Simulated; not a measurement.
WS2: several calculations on one system

Part 1: Relaxation

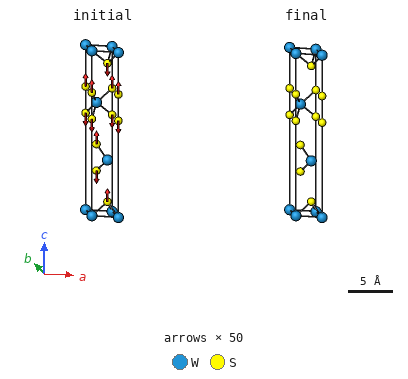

The structure of solid WS$_{2}$ (set up in R3m) before (left) and after (right) a relaxation, at one scale. The red arrows give the displacements (the part carried along by the change of the cell is left out), magnified 50 times.

Style: ball-and-stick. Shown: the conventional cell (3 times the calculation's cell), slightly off an axis. Lengths and directions refer to the drawn axes.

Method: DFT PBEsol, scalar-relativistic, plane waves, PAW.

Input file:
```yaml
crystal:
  lattice:
    - [1.5924332554, 0.9193917687, 6.4898005779]
    - [-1.5924332554, 0.9193917687, 6.4898005779]
    - [0.0, -1.8387835373, 6.4898005779]
  atoms:
    - { symbol: W, position: [0.00066787, 0.00066787, 0.00066787] }
    - { symbol: S, position: [0.41411232, 0.41411232, 0.41411232] }
    - { symbol: S, position: [0.25391981, 0.25391981, 0.25391981] }
basis:
  ecutwfc: 420
kpoints:
  mp_grid: { grid: [12, 12, 12] }
hamiltonian:
  xc: pbesol
scf:
  occupations: { method: gaussian, width: 0.02 }
output:
  forces: true
  stress: true
  eigenvalues: true
  write_density: true
  write_potential: true
  elf: true
  volumetric_format: npy
relax:
  adjacent_minimum: "off"
  f_tol: 0.005
  max_steps: 80
  cell: { stress_tol: 0.05 }
```

Run as
```bash
dft run input.yaml --threads 1 --pin off --max-ram 2560MiB --backend cpu --events-out ev --progress --plain --runs-dir out
```

What changed between the two?

After 4 accepted moves (6 points after the start) the energy has fallen by 5.3 meV per atom. Largest force component: 0.12 eV/Å at the start, under 0.0001 eV/Å at the end. The pressure goes from −2.88 to −0.01 GPa. The line search rejected the trial step at point 1 of the run, counted from 0. At 1 point the geometry stayed and the basis and grid were re-selected for the new cell (energy shift of 0.1 meV per atom at most each time). The largest moves relative to the cell, 0.033 Å, are those of S2 and S3. S3 goes along +c. W stays in place. The volume changes by −3.9 %, with a = b 3.185 → 3.147 Å (−1.2 %), c 19.469 → 19.155 Å (−1.6 %). Among the contacts that change: W1–W1 3.185 → 3.147 Å, W1–S2 2.411 → 2.399 Å. The space group stays R3m (No. 160).

Part 2: Relaxation

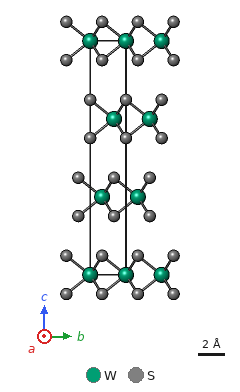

Starting structure of solid WS$_{2}$ (set up in R3m). Style: ball-and-stick. Shown: the cell of the calculation, repeated 1 × 2 × 1 with one cell outlined, along the a axis.

Case: biaxial strain in the a-b plane of +4.5 %; c and atoms relaxed.

Theory: DFT PBEsol, scalar-relativistic, plane waves, PAW.

Input
```yaml
crystal:
  lattice:
    - [3.2889061281, 0.0, 0.0]
    - [-1.644453064, 2.8482762576, 0.0]
    - [0.0, 0.0, 18.637765224]
  atoms:
    - { symbol: W, position: [0.6666666667, 0.3333333333, 0.3326610999] }
    - { symbol: W, position: [0.3333333333, 0.6666666667, 0.6659944332] }
    - { symbol: W, position: [0.0, 0.0, 0.9993277665] }
    - { symbol: S, position: [0.3333333333, 0.6666666667, 0.2508048775] }
    - { symbol: S, position: [0.6666666667, 0.3333333333, 0.081167356] }
    - { symbol: S, position: [0.0, 0.0, 0.5841382108] }
    - { symbol: S, position: [0.3333333333, 0.6666666667, 0.4145006893] }
    - { symbol: S, position: [0.6666666667, 0.3333333333, 0.9174715442] }
    - { symbol: S, position: [0.0, 0.0, 0.7478340226] }
basis:
  ecutwfc: 420
kpoints:
  mp_grid: { grid: [12, 12, 2] }
hamiltonian:
  xc: pbesol
scf:
  occupations: { method: gaussian, width: 0.02 }
output:
  forces: true
  stress: true
  eigenvalues: true
relax:
  adjacent_minimum: "off"
  f_tol: 0.008
  max_steps: 40
  cell: { stress_tol: 0.015, fix: [a, b, gamma] }
```

Run as
```bash
dft run input.yaml --threads 1 --pin off --max-ram 2560MiB --backend cpu --events-out ev --progress --plain --runs-dir out
```

Predict the outcome.

Over 4 accepted moves (5 points after the start) the energy falls by 0.4 meV per atom. Largest force component: 0.14 eV/Å at the start, under 0.0001 eV/Å at the end. Pressure: −8.17 GPa at the start and −7.52 GPa at the end. At 1 point the geometry stayed and the basis and grid were re-selected for the new cell (energy shift of less than 0.05 meV per atom at most each time). The atoms keep their places relative to the cell (all moves are under 0.005 Å). Cell: a = b unchanged at 3.289 Å, c 18.638 → 18.548 Å (−0.5 %). Volume −0.5 %. Among the contacts that change: W1–S4 2.436 → 2.431 Å. The space group stays R3m (No. 160). The run took 72 s on 1 thread of Intel(R) Xeon(R) 6975P-C (Granite Rapids), on a shared host, peak memory 0.58 GiB.

History of the run:

```csv
step,"E − E(0), meV/atom","largest force component, eV/Å","pressure, GPa","volume, Å³/atom",note
0,0.00,0.1409,-8.17,19.399,
1,-0.17,0.1051,-7.04,19.361,
2,-0.37,0.0001,-7.52,19.338,
3,-0.37,0.0004,-7.52,19.321,
4,-0.37,0.0000,-7.52,19.306,
5,-0.36,0.0000,-7.52,19.306,"same geometry, new basis"
```

Limits of the set-up: without a dispersion correction the spacing of layers or molecules that only dispersion holds together is unreliable.

Part 3: Series

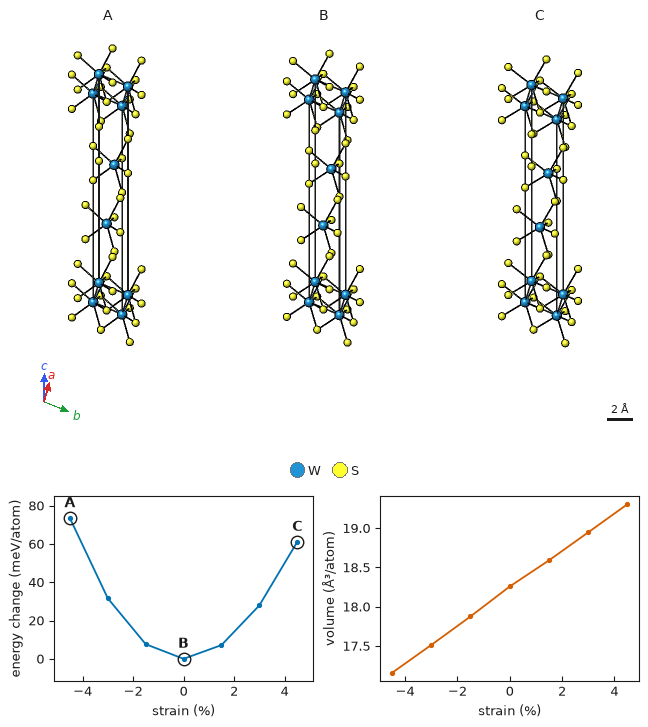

Members of a series of calculations on crystalline WS$_{2}$ (set up in R3m), marked on the first curve. The picture is a ball-and-stick view of the cell of the calculation, seen from a free direction.

Theory: DFT PBEsol, scalar-relativistic, plane waves, PAW. Settings: plane-wave cutoff 420 eV; k-point mesh 12 × 12 × 2; occupations gaussian; smearing width 0.02 eV; no spin polarisation.

Describe the series.

Answer. Biaxial strain in the a–b plane, c and atoms relaxed. A (strain −4.5 %): energy change 73.4 meV/atom, volume 17.16 Å³ per atom. B (strain 0.0 %): energy change 0.0 meV/atom, volume 18.26 Å³ per atom. C (strain 4.5 %): energy change 61.1 meV/atom, volume 19.31 Å³ per atom. The rest compares A with C. Cell: a = b 3.006 → 3.289 Å (+9.4 %), c 19.737 → 18.548 Å (−6.0 %). Volume +12.5 %. Among the bonded contacts that change: S–W 2.375 → 2.431 Å.

Limits of the set-up: without a dispersion correction the spacing of layers or molecules that only dispersion holds together is unreliable.
